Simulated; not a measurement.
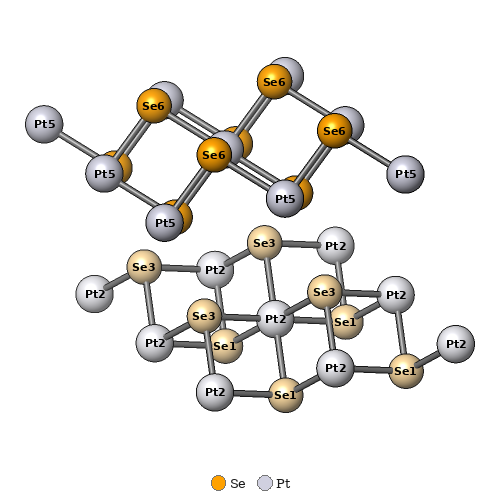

The system is a bilayer of two PtSe₂ sheets (1T type), the upper one turned by 180 degrees about the normal (6 atoms in the cell); the picture shows the structure at the first grid point; the lower layer is drawn fainter. The upper layer of a bilayer is slid over the lower one; relaxed at each slide: nothing; the origin of the map has Se4 above Se3; the distance between the facing planes is held at 3.71 Å. Places are given modulo a cell vector. The map is drawn in real space over the plane of the slide. The scan uses a 6 × 6 grid; 7 points were computed and 29 follow by symmetry. Energies: mJ/m², counted from the lowest grid point. At a held distance the lowest stacking need not be the one that binds best once the distance relaxes. Method: DFT PBE+D3(BJ), scalar-relativistic, plane waves, PAW. Settings: cutoff 420 eV, k-mesh 9×9×1, gaussian smearing 0.05 eV, no spin polarisation.

Its coordinates:

```
CELL_PARAMETERS angstrom
3.70704 0.00000 0.00000
-1.85352 3.21039 0.00000
0.00000 0.00000 22.79816
ATOMIC_POSITIONS crystal
Se 0.66666 0.33332 0.19738
Pt 0.00000 0.00000 0.25548
Se 0.33334 0.66668 0.31358
Se 0.33334 0.66668 0.47631
Pt 0.00000 0.00000 0.53441
Se 0.66666 0.33332 0.59251
```

Range: slide of the upper layer along the first cell vector from 0.000 to 0.833; slide of the upper layer along the second cell vector from 0.000 to 0.833.

### What landscape does the calculation give?

The lowest grid point is at (2/6, 4/6) of the cell vectors; the map holds 2 wells of about this depth. The highest grid point, (0/6, 0/6) of the cell vectors, lies 51.4 mJ/m² above the lowest. On the interpolated surface the easiest way out of the lowest well to a well of about the same depth near (4/6, 2/6) of the cell vectors passes a barrier of about 4.5 mJ/m². Facing atoms of the upper layer at the lowest point: Se above Se of a deeper plane, the Pt behind them above Se; at the highest: Se above Se, the Pt behind them above Pt.

| second ↓, first → | 0/6 | 1/6 | 2/6 | 3/6 | 4/6 | 5/6 |
| --- | --- | --- | --- | --- | --- | --- |
| 5/6 | 38.8 | 21.0 | 4.8 | 4.8 | 21.0 | 38.8 |
| 4/6 | 15.3 | 4.8 | 0.0 | 4.8 | 15.3 | 21.0 |
| 3/6 | 4.5 | 4.8 | 4.8 | 4.5 | 4.8 | 4.8 |
| 2/6 | 15.3 | 21.0 | 15.3 | 4.8 | 0.0 | 4.8 |
| 1/6 | 38.8 | 38.8 | 21.0 | 4.8 | 4.8 | 21.0 |
| 0/6 | 51.4 | 38.8 | 15.3 | 4.5 | 15.3 | 38.8 |

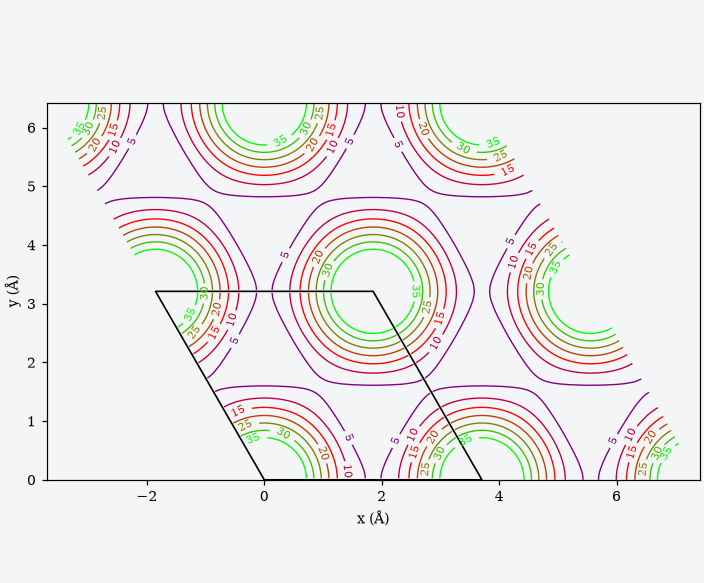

The picture shows contour lines labelled in mJ/m² (none above 35), the outline of one cell of the 2 × 2 shown. Between grid points the surface is interpolated.

Time for the 7 points that were run: 3.5 min on 2 threads of AMD EPYC 7R43 64-Core Processor (Zen 3), with other jobs on the host.

PAW datasets: the set soft_1.
